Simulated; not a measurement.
**Run report: PtSe2, single-point calculation**

PtSe2 (C2/m, 6 atoms in the cell), computed with DFT, PBE, dispersion d3bj, plane waves, PAW, no spin polarisation.

The structure derives from an entry of the Crystallography Open Database. Some settings of this run were made unusual or wrong on purpose.

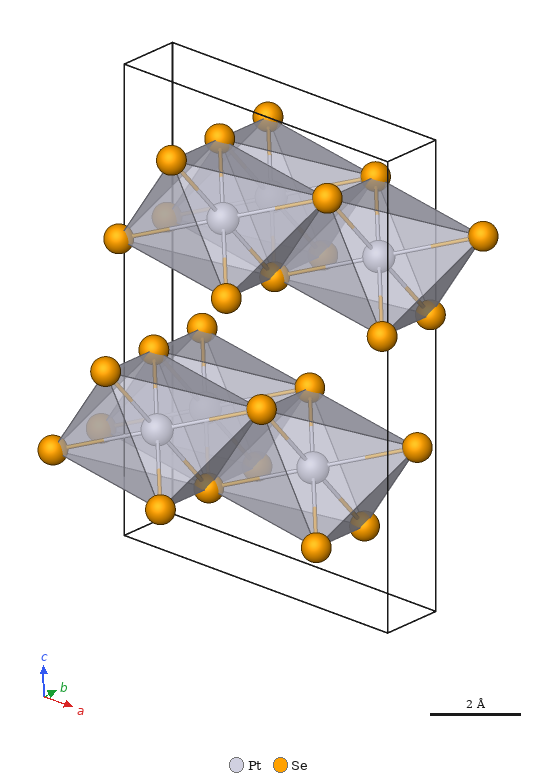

The structure (polyhedral view of the cell 2 times as large as that of the calculation, set on its symmetry axes, seen slightly off an axis; polyhedra are completed across the faces of the cell). An atom can appear more than once, as a periodic image.

**Input**
```yaml
crystal:
  lattice:
    - [-3.7240006046, 0.0, 0.0]
    - [-1.8620003023, -3.2250791273, 0.0]
    - [-2.7930004535, -1.6125395636, 10.124]
  atoms:
    - { symbol: Pt, position: [-0.375, -0.375, 0.75] }
    - { symbol: Pt, position: [-0.125, -0.125, 0.25] }
    - { symbol: Se, position: [-0.1041666667, -0.1041666667, 0.875] }
    - { symbol: Se, position: [0.1458333333, 0.1458333333, 0.375] }
    - { symbol: Se, position: [0.6041666667, 0.6041666667, 0.125] }
    - { symbol: Se, position: [0.3541666667, 0.3541666667, 0.625] }
basis:
  ecutwfc: 420
kpoints:
  mp_grid: { grid: [14, 13, 6] }
hamiltonian:
  xc: pbe
  dispersion: d3bj
scf:
  occupations: { method: gaussian, width: 0.15 }
  max_iter: 100
output:
  forces: true
  eigenvalues: true
  stress: true
```

Launched with:
```bash
dft run input.yaml --threads 2 --pin off --max-ram 5120MiB --backend cpu --events-out ev --progress --plain --runs-dir out
```

**Output**
```
Warning: crystal.symmetry: narrowed to the stabiliser of the k-point mesh — unitary ops 4 → 2; excluded 2 operations that carry a point of the 14×13×6 mesh (shift [0, 0, 0]) off the mesh (the run samples exactly the mesh kpoints.mp_grid names, as under crystal.symmetry.detect: false, and its converged state has the mesh's symmetry, not the crystal's; ε∞, the Born charges and the force constants of a linear response (`dielectric:` by the response, `phonons.method: dfpt`) are averaged over those of the crystal's operations that the state keeps within a tolerance, where `mesh_tensors`, `unaveraged_element` or `gamma_mean_max_change_ev_ang2` stands beside them; a row that `dielectric.field_direction` solves alone is averaged likewise, with nothing beside; a Γ-centred mesh of equal divisions is mapped onto itself by every operation and keeps the whole group, as does a half-shifted one under kpoints.further_shifts: images)
Engine: dft, x86_64-unknown-linux-gnu
Pseudopotentials: kind: paw
Pseudopotential: Pt, paw, valence charge 18, recommended cutoff 420 eV (normal), Pt.paw
Pseudopotential: Se, paw, valence charge 16, recommended cutoff 420 eV (normal), Se.paw
Functional definition: PBE
  parameter kappa = 0.804
  parameter beta = 0.06672455060314922
  exchange = pbe_x(kappa = kappa, mu = beta*pi^2/3)
  correlation = pbe_c(beta = beta)
Crystal: 6 atoms, lattice volume = 121.591 Å³
Basis set: ecut = 420 eV, 2393 PW (Γ), exchange–correlation on 50×50×144 points (8 copies of the dense FFT grid, shifted against one another)
Bands: 60, of which v1, the nominal top of the filled ones, is band 50 counted from 1 (49 counted from 0)
Symmetry: 2 space group operations
k-points: 548 of 1092
Non-local potential: Pt, projectors of the file, l = 0: 3, l = 1: 2, l = 2: 2, l = 3: 1
Non-local potential: Se, projectors of the file, l = 0: 2, l = 1: 2, l = 2: 3, l = 3: 1
PAW form: soft (Blöchl's): semilocal exchange-correlation on the pseudo side does not see the compensation charge
PAW one-centre angular grid: Pt, 590 points (default); XC on 64 Gauss nodes
PAW one-centre angular grid: Se, 590 points (default); XC on 64 Gauss nodes
Initial density: superposition of atomic densities (neutral atoms: chi_scale 0, normalization atom), corrected by the library's trained network
Initial wavefunctions: pseudopotential atomic-orbital guess
Functional: x = pbe(κ = 0.804, μ = 0.2195149727645171), c = pbe(β = 0.06672455060314922)
SCF iter   1: F=—  HF=-46926.998636 eV  |F-HF|=—  |Δ(HF+E_count)|=         —  Δρ=2.54e-3  dr2=6.64e-3  ethr=1.77e-3  ⟨swp⟩=5.4  Hψ=111307  notcnv=0  defer=79
preconditioner: auto → LDOS  [metal: Δε(μ)=0.001 eV  Ē_g=10.172 eV  σ=0.150 eV  W_gap=0.00  n_scr=42 (ndim 8)  ℏωp=22.3 eV  f_vac=0.051  D(μ)=1.66/eV (n_scr^D=4)  β→1.0]
SCF iter   2: F=—  HF=-46927.000948 eV  |F-HF|=—  |Δ(HF+E_count)|=   2.31e-3  Δρ=8.58e-4  dr2=2.49e-3  ethr=6.64e-6  ⟨swp⟩=2.0  Hψ=49930  notcnv=0  defer=121
SCF iter   3: F=—  HF=-46927.000446 eV  |F-HF|=—  |Δ(HF+E_count)|=   5.02e-4  Δρ=3.39e-4  dr2=5.01e-4  ethr=2.49e-6  ⟨swp⟩=2.0  Hψ=42853  notcnv=0  defer=121
SCF iter   4: F=—  HF=-46927.000355 eV  |F-HF|=—  |Δ(HF+E_count)|=   9.05e-5  Δρ=7.49e-5  dr2=1.43e-5  ethr=5.01e-7  ⟨swp⟩=2.0  Hψ=40706  notcnv=0  defer=121
SCF iter   5: F=—  HF=-46927.000335 eV  |F-HF|=—  |Δ(HF+E_count)|=   2.05e-5  Δρ=2.22e-5  dr2=1.68e-6  ethr=1.43e-8  ⟨swp⟩=2.0  Hψ=41213  notcnv=0  defer=121
SCF iter   6: F=-46927.000335 eV  HF=-46927.000335 eV  |F-HF|=5.55e-9  |Δ(HF+E_count)|=   2.85e-7  Δρ=6.33e-6  dr2=9.62e-8  ethr=1.00e-10  ⟨swp⟩=7.7  Hψ=157291  notcnv=0
SCF 1 converged in 6 iterations: F = -46927.000335 eV  dr2 = 9.62e-8
  greatest PAW one-centre occupation: 1.000 electrons in one spin orbital (limit 2), on the Pt atom at site 1 (counted from 0), in its partial waves of l = 0
```

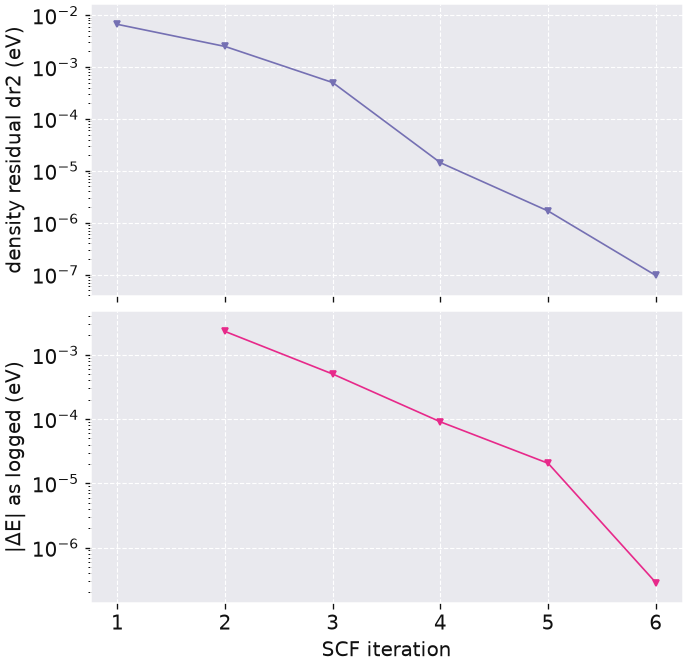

Convergence of the self-consistent field: density residual dr2 and size of the energy change against the SCF iteration. The residual falls at every step.

```
SCF converged after 6 iterations
Free energy (F): -46927.000335 eV
Harris-Foulkes:  -46927.000335 eV  (|F-HF|=5.55e-9)
Internal energy: -46926.981801 eV  (E = F + TS)
E sigma→0 (E₀):  -46926.991068 eV
Entropy (-TS):   -0.018533 eV (-3.089 meV/atom)
Fermi energy:    13.426487 eV
--- Per-component energies (eV) ---
  E_band       = -1913.693238
  E_kinetic    = 1754.597189
  E_local      = -13651.406840  (includes V_loc(G=0)·N_el)
  E_nonlocal   = -1980.230888
  E_hartree    = 6336.401935
  E_xc         = -943.395218
  E_vxc        = -1002.524636  (∫ρ·V_xc dr)
  E_paw        = -26556.048874  (= ΣΔE_a)
  E_vpaw       = 293.072284  (= ΣTr[D̂ρ^β])
  E_aug_tail   = -0.001950  (compensation charges beyond the density's cutoff)
  E_ewald      = -11884.038594
  E_disp       = -2.858563  (pairwise vdW)
  E_smearing   = -0.018533  (= −TS)
  E_closure    = 0.000000  (closes the sum)
  Σ components = -46927.000335   (vs F -46927.000335, Δ=0.00e0)
--- Forces (eV/Å), atoms counted from 1 ---
  atom   1  Pt     0.05057327     0.02798219    -0.26270468
  atom   2  Pt    -0.05057327    -0.02798219     0.26270468
  atom   3  Se    -0.25988049    -0.14893777    -0.02865065
  atom   4  Se     0.13917764     0.07995578     0.64000425
  atom   5  Se     0.25988049     0.14893777     0.02865065
  atom   6  Se    -0.13917764    -0.07995578    -0.64000425
  max |Σ_I F_I| component: 0.00e0 eV/Å
--- Stress (GPa, compression-positive) ---
        4.751886      -0.639343       1.971408
       -0.639343       5.485402       1.133938
        1.971407       1.133938       6.141608
  P = ⅓ Tr σ = 5.4596 GPa (54.596 kbar)
--- Band table (eV; the first three rows and the last of 548) ---
  k-point 0: bands = ["-86.0930", "-86.0930", "-40.3669", "-40.3669", "-40.3538", "-40.3538", "-40.2527", "-40.2527", "-35.3138", "-35.3015", "-35.2995", "-35.2972", "-35.2869", "-35.2848", "-35.2518", "-35.2515", "-35.2496", "-35.2492", "-35.2033", "-35.2032", "-35.2032", "-35.2029", "-35.1901", "-35.1887", "-35.1832", "-35.1820", "-35.1782", "-35.1781", "-2.4791", "-1.7925", "-0.8068", "0.4767", "5.9111", "6.8842", "6.9119", "6.9143", "6.9196", "7.9996", "9.3518", "9.3555", "9.3564", "9.3720", "10.1372", "10.7344", "11.5918", "11.9162", "11.9859", "12.0304", "12.2566", "13.9517", "14.8825", "15.2094", "15.2401", "15.5183", "17.3683", "17.4325", "17.8416", "19.6916", "20.2147", "20.4111"]
  k-point 1: bands = ["-86.0930", "-86.0930", "-40.3669", "-40.3669", "-40.3538", "-40.3538", "-40.2527", "-40.2526", "-35.3138", "-35.3015", "-35.2995", "-35.2972", "-35.2869", "-35.2848", "-35.2518", "-35.2515", "-35.2496", "-35.2492", "-35.2033", "-35.2032", "-35.2032", "-35.2029", "-35.1901", "-35.1887", "-35.1832", "-35.1820", "-35.1782", "-35.1781", "-2.4523", "-1.8727", "-0.6911", "0.3995", "6.0208", "6.8828", "6.9022", "6.9135", "6.9319", "7.8046", "9.3480", "9.3527", "9.3642", "9.3716", "10.2412", "10.7314", "11.6596", "11.8962", "11.9490", "12.1291", "12.2606", "13.7719", "14.9218", "15.0062", "15.4459", "15.4840", "17.3018", "17.5568", "17.9553", "19.5344", "20.2392", "20.2697"]
  k-point 2: bands = ["-86.0930", "-86.0930", "-40.3669", "-40.3669", "-40.3538", "-40.3538", "-40.2527", "-40.2527", "-35.3138", "-35.3015", "-35.2995", "-35.2972", "-35.2869", "-35.2848", "-35.2518", "-35.2515", "-35.2496", "-35.2492", "-35.2033", "-35.2032", "-35.2032", "-35.2029", "-35.1901", "-35.1887", "-35.1832", "-35.1820", "-35.1782", "-35.1781", "-2.3770", "-2.0334", "-0.4278", "0.1923", "6.3164", "6.8797", "6.8918", "6.9180", "6.9427", "7.3703", "9.3426", "9.3557", "9.3689", "9.3705", "10.4062", "10.7218", "11.7738", "11.8212", "12.0656", "12.2228", "12.3389", "13.3422", "14.8454", "15.0235", "15.3856", "15.6119", "17.2211", "17.7714", "18.2355", "19.1573", "20.1467", "20.2937"]
  k-point 547: bands = ["-86.0928", "-86.0928", "-40.3767", "-40.3767", "-40.3568", "-40.3568", "-40.2522", "-40.2521", "-35.3140", "-35.3013", "-35.2998", "-35.2971", "-35.2865", "-35.2844", "-35.2523", "-35.2521", "-35.2489", "-35.2489", "-35.2034", "-35.2034", "-35.2030", "-35.2025", "-35.1902", "-35.1894", "-35.1831", "-35.1814", "-35.1782", "-35.1778", "-0.9740", "-0.5913", "-0.2978", "-0.2033", "5.6879", "5.8847", "7.3254", "7.5011", "7.6943", "7.7398", "8.3636", "8.8409", "9.2757", "9.6912", "9.7805", "9.8854", "9.9465", "9.9973", "10.1200", "10.5006", "11.1079", "11.9307", "14.2995", "14.4383", "15.1252", "15.5753", "16.9319", "17.6864", "18.6657", "19.1864", "20.5299", "21.1256"]
```

**What the run reported**

| quantity | value |
| --- | --- |
| outcome | converged |
| space group (tolerance 0.01 Å) | C2/m (12) |
| electrons treated | 100 |
| free energy | −46927.0003 eV |
| Fermi energy | 13.426 eV |
| gap on the k-point mesh | none (metallic) |
| pressure | 5.46 GPa |
| largest force (length of the vector) | 0.660 eV/Å |
| hardware | 2 threads of Intel Xeon (Sapphire Rapids), 32 GiB of memory available, shared host |
| wall time | 57 s (CPU time 1.9 min) |
| peak memory | 2.4 GiB |

**Notes**

A setting was made wrong on purpose: a mesh that breaks the symmetry (`kpoints.mp_grid.grid`). It hardly changed the energy here: the run converged to that of the sound run within 1 meV per atom. The program warns: the k-point mesh lowers the symmetry that the run can use.
